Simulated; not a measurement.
The structure in question:

```yaml
crystal:
  lattice:
    - [6.22703, 0.00000, 0.00000]
    - [0.00000, 6.22703, 0.00000]
    - [0.00000, 0.00000, 4.40317]
  atoms:
    - { symbol: Al, position: [0.00000, 0.00000, 0.00000] }
    - { symbol: Al, position: [0.50000, 0.00000, 0.00000] }
    - { symbol: Al, position: [0.25000, 0.75000, 0.50000] }
    - { symbol: Al, position: [0.25000, 0.25000, 0.50000] }
    - { symbol: N, position: [0.70182, 0.00000, 0.75000] }
    - { symbol: N, position: [0.25000, 0.00000, 0.75000] }
    - { symbol: N, position: [0.50000, 0.25000, 0.25000] }
    - { symbol: N, position: [0.50000, 0.75000, 0.25000] }
    - { symbol: Al, position: [0.50000, 0.50000, 0.00000] }
    - { symbol: Al, position: [0.00000, 0.50000, 0.00000] }
    - { symbol: Al, position: [0.75000, 0.25000, 0.50000] }
    - { symbol: Al, position: [0.75000, 0.75000, 0.50000] }
    - { symbol: N, position: [0.20182, 0.50000, 0.75000] }
    - { symbol: N, position: [0.75000, 0.50000, 0.75000] }
    - { symbol: N, position: [0.00000, 0.75000, 0.25000] }
    - { symbol: N, position: [0.00000, 0.25000, 0.25000] }
```

Question: Say what kind of structure these coordinates give.

Answer: The structure is one of AlN. It belongs to space group Cm (No. 8) and has a base-centred monoclinic lattice. In the cell are 8 Al, 8 N, which makes 8 formula units. The polyhedra are AlN4 tetrahedra; they share corners. Al is coordinated by four N in a distorted tetrahedral arrangement at 1.67 to 2.16 Å. N bonds to four Al in a distorted tetrahedral arrangement at 1.67 to 2.16 Å. The bonds build a three-dimensional framework.

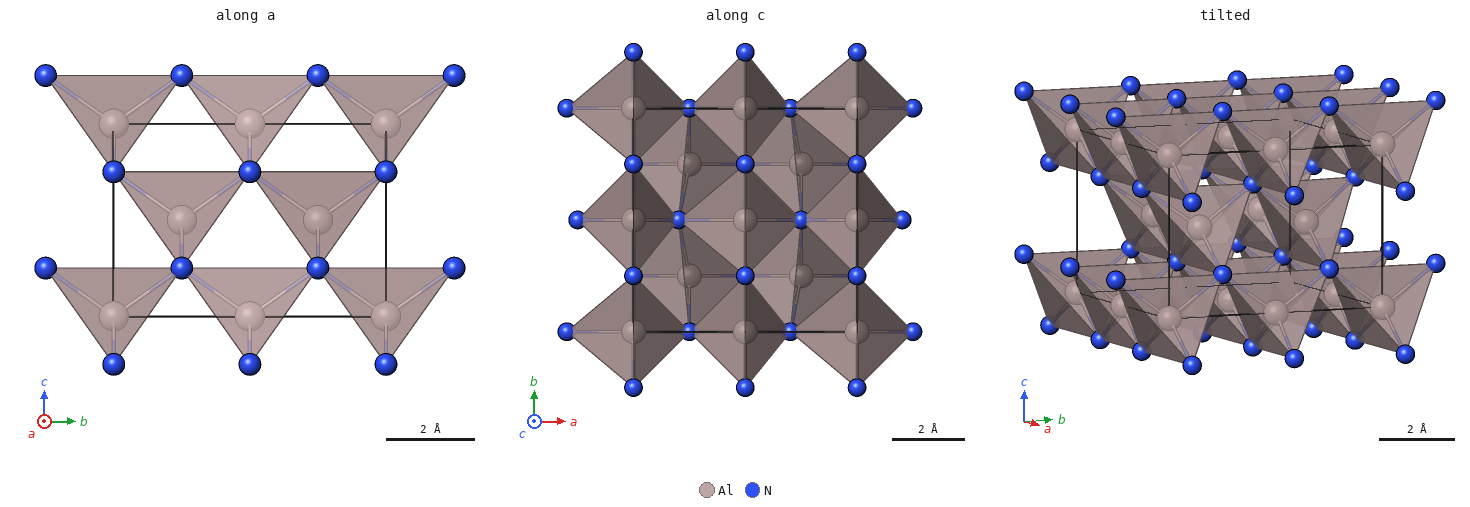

The crystal in a polyhedral representation, seen along the a axis, along the c axis and slightly off an axis. The parallelepiped is the conventional unit cell. Some neighbours outside the box are added. Colours: aluminium light grey, nitrogen blue.

The cell started as a structure listed in the Materials Project. The cell was then strained or its atoms displaced on purpose. The program was used for an electronic-structure calculation on it.

At this level of theory the cell isn't at rest (force components up to 4.5 eV/Å), so its distances can differ from those at equilibrium, the more so the softer the solid.

Cost: a run of the PBE single point behind this (8 atoms in its input) took 13 s on one thread of AMD EPYC 7R43 (Zen 3), with a peak memory of 0.42 GiB. The command was `dft run input.yaml --threads 1 --pin off --max-ram 2560MiB --backend cpu --events-out ev --progress --plain --runs-dir out`. The host was shared, and the program was a development build.
